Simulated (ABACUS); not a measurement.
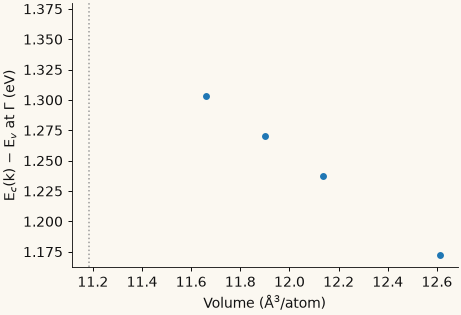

Lowest conduction level at Γ, counted from the valence-band top at Γ. One run is left out (dotted line).

System: wurtzite ZnO, space group P6_3mc, 4 atoms in the cell. The cell is scaled at fixed shape and fractional positions. At 11.90 Å³/atom, a = 3.249 Å, c = 5.206 Å (hexagonal axes). ABACUS 3.10.1; r2SCAN, SG15 ONCV 1.2 PBE, no spin polarisation, no spin-orbit coupling, 6×6×3 k mesh, 1320 eV cutoff, Fermi-Dirac smearing of 0.05 eV.

| volume | Γ (eV) |
| --- | --- |
| 11.66 Å³/atom | 1.30 |
| 11.90 Å³/atom | 1.27 |
| 12.14 Å³/atom | 1.24 |
| 12.61 Å³/atom | 1.17 |

What does the missing run, at 11.19 Å³/atom, give?

A fit through the other points against the logarithm of the volume gives 1.37 eV at Γ (a straight line). The run itself gives 1.37 eV, within 0.01 eV of the estimate.

What is the deformation potential dE/d ln V?

A straight line against ln V has a slope of −1.6 eV at Γ.

The potentials were made for another functional. LDA, GGA and most meta-GGA functionals understate gaps.

Wall time of the runs with 4 atoms in the input: r2SCAN band structure, 73 s on 4 MPI ranks of AMD EPYC 7R43 (Zen 3); r2SCAN equation of state (4 runs), 84 s to 1.7 min each on 4 MPI ranks of Intel Xeon Platinum 8375C (Ice Lake). Each time covers all that its run computed. The hosts were shared, so the times are rough.
